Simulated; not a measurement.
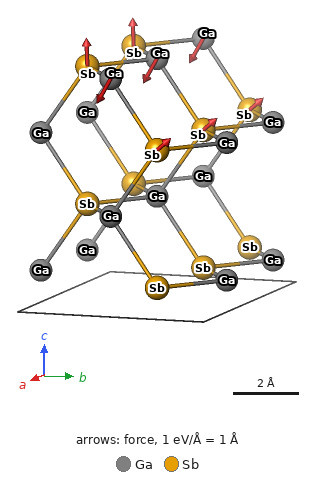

Starting geometry of a slab of composition GaSb (cut from the F-43m phase) with the computed forces as red arrows. Style: ball-and-stick. Shown: the cell of the calculation, outlined in the plane, without the vacuum (origin shifted), slightly off an axis.

Case: clean slab, lower planes held. The slab is the (1 1 0) face of GaSb. 8 atoms are held fixed.

These are results of DFT PBE+D3(BJ), scalar-relativistic, plane waves, PAW, not measurements. (plane-wave cutoff 420 eV; k-point mesh 2 × 3 × 1; occupations gaussian; smearing width 0.1 eV; no spin polarisation; dipole correction; atoms relaxed in a fixed cell; force threshold 0.03 eV/Å; at most 70 steps)

> What follows when this structure is relaxed?

It isn't relaxed: the largest force vector, on Ga atoms, is 0.94 eV/Å. The final displacements follow the starting forces only in part (cosine between the two patterns 0.83). The largest moves, 0.54 Å, are those of Ga atoms. Largest moves by element: Ga 0.54 Å, Sb 0.35 Å. The lattice vectors keep their values. Some distances before and after: Ga–Sb 2.654 → 2.743 Å, Ga–Sb 2.654 → 2.628 Å, Ga–Sb 2.654 → 2.677 Å. Bond angles that change, for instance: Ga–Sb–Ga 109.5° → 90.7°, Sb–Ga–Sb 109.5° → 123.8°, Ga–Sb–Ga 109.5° → 96.2°. The energy falls by 0.906 eV per cell of the calculation in 4 geometry steps. The largest force component left free by the constraints goes from 0.91 to 0.0069 eV/Å. Cost: 71 s on 4 threads of Intel(R) Xeon(R) Platinum 8375C CPU @ 2.90GHz (Ice Lake) (shared host), peak memory 2.6 GiB.
